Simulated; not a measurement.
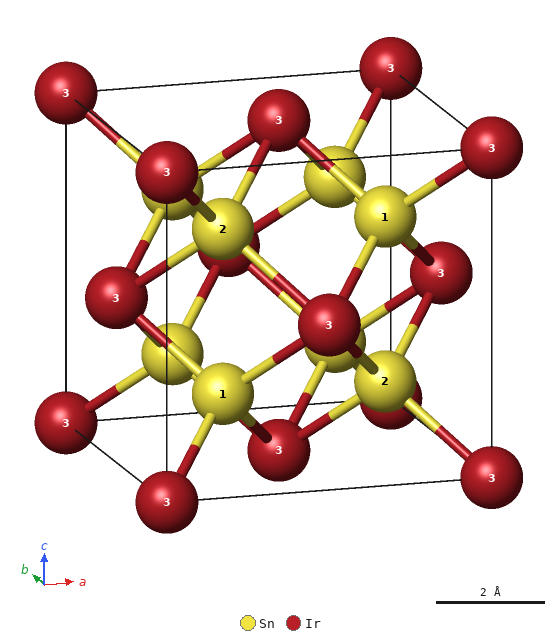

This is crystalline Sn2Ir (set up in Fm-3m). The picture is a ball-and-stick view of the conventional cell (4 times the calculation's cell), seen slightly off an axis. Lengths and directions refer to the drawn axes.

Level of theory: DFT PBEsol, scalar-relativistic, plane waves, PAW. (plane-wave cutoff 420 eV; k-point mesh 12 × 12 × 12; occupations gaussian; smearing width 0.1 eV; no spin polarisation)

Now this is done to it. All lengths are scaled by +1.0 % (volume +3.0 %), the atoms keeping their fractional coordinates. No relaxation follows.

**Predict the response.**

The energy rises by 7.1 meV per atom. Pressure: 0.0 GPa before, −3.5 GPa after. All forces vanish by symmetry. Among the bonded contacts that change: Ir–Sn 2.749 → 2.776 Å. The space group stays Fm-3m (No. 225).

Time and hardware: of two timed runs behind this (PBEsol single point; inputs of 3 atoms), the shorter needed 9.7 s of wall time and the longer 47 s, on one thread of Arm Neoverse V1. The hosts were shared with other jobs. The program was a development build.
